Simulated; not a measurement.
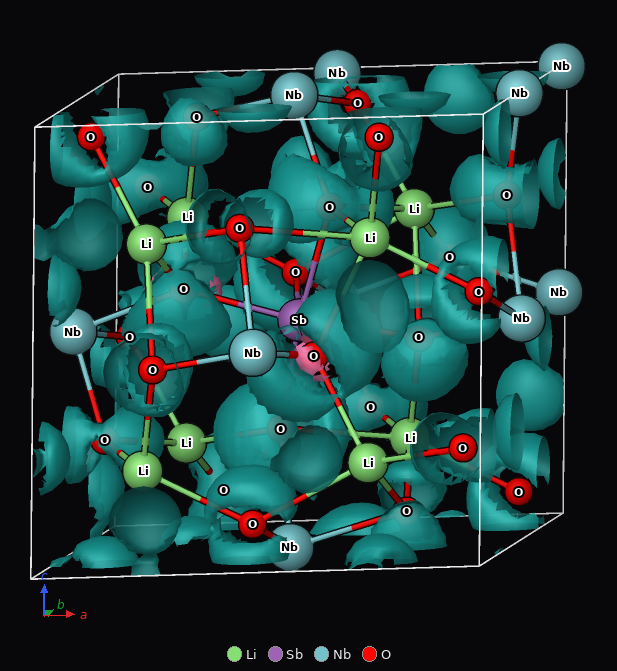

Sb on a niobium site in LiNbO3 (40-site supercell, charge +1 at the neutral defect's positions). Change of density from the neutral defect, for each electron removed, positive where density is lost: teal surfaces at +0.004 and pink ones at −0.004 1/Å³, in the supercell (defect at the centre) seen slightly off an axis (the regions close to the nuclei are left out). Cores are masked to 0.8 Å (Li), 0.9 Å (Sb), 1.0 Å (Nb) and 0.6 Å (O).

Host space group R-3c; k mesh 3×3×3, Gaussian smearing of 0.05 eV; spin-polarised; the charge is compensated by a uniform background, with no correction for the cell's size. The whole host distorts in the relaxation (its database cell isn't a minimum at this level), so more than the defect changes. Periodic copies of the defect are only 7.4 Å apart, so its states may overlap. The defect started at one place with small seeded moments; other sites and spin states weren't tried.

Theory: DFT PBE, scalar-relativistic, plane waves, PAW.

In a PAW calculation such maps are meaningful between the atoms, not at the nuclei.

Q: Where does the charge come from or go?

A: The map is the change of the whole density, so it holds the host's screening as well as the carrier: under 10 % of it stands above the even share that like atoms far from the site hold, and about 25 % lies on the seven atoms within 2.1 Å of the site, out of 40.
- Shares are sums over atomic cells sized by the Bader volumes.
- Semilocal functionals spread out holes in oxides and halides, where they can trap themselves on one or two anions.
- The moment goes from 0.0 to 0.9 μB.
- The moment changes by about one μB, so the electron removed is of one spin; this alone doesn't say whether it belongs to the defect or to a host band.

Timing: 4 timed runs behind this (inputs of 40 atoms) needed 4.1 s to 5.6 min of wall time each, on 4 threads of Intel Xeon 6975P-C (Granite Rapids). Launch command: `dft run input.yaml --threads 4 --pin off --max-ram 10240MiB --backend cpu --events-out ev --progress --plain --runs-dir out`. The machines were shared, and the program was a development build.
